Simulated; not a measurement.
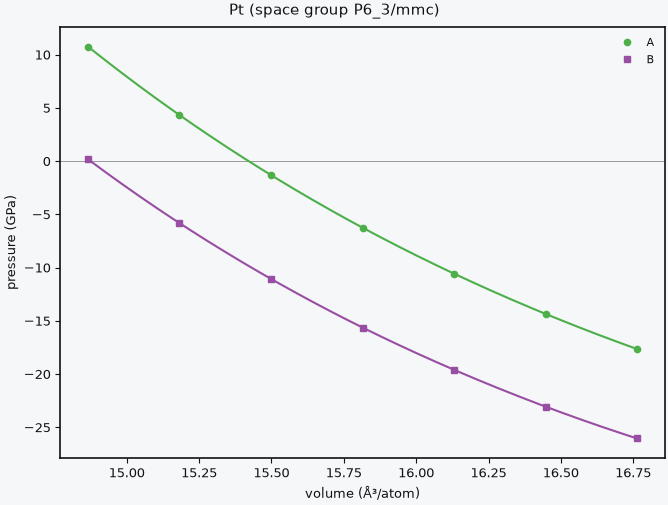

The picture above shows the pressure against volume, with one curve for each functional, for Pt (space group P6_3/mmc). The labels are replaced by letters. In alphabetical order the cases are: LDA; r2SCAN.

Method: plane-wave DFT, no spin polarisation; energies at scaled volumes of the given cell, shape and fractions fixed, counted from the fit's minimum, third-order Birch-Murnaghan fit. All runs: no spin polarisation.

| setting | value |
| --- | --- |
| k mesh | 11×11×6 |
| occupations | Fermi–Dirac |
| smearing width | 0.05 eV |
| potentials | built-in PAW |

Q: Which letter stands for which functional?

A: A: r2SCAN; B: LDA.

Note: the fit and the printed pressures may not fully agree, or the minimum may lie near the end of the range (LDA); spin-orbit coupling left out, heavy elements; the atomic fractions, and in a volume scan the shape, are frozen while scaling, which makes layered, chain and framework solids too stiff.

Cost: 16 timed runs behind this (inputs of 2 atoms) needed 1.6 to 21 s of wall time each (median 2.6 s), on 1 to 2 threads of Arm Neoverse V2 or Intel Xeon at 2.3 GHz. The hosts were shared, and the program was a development build.
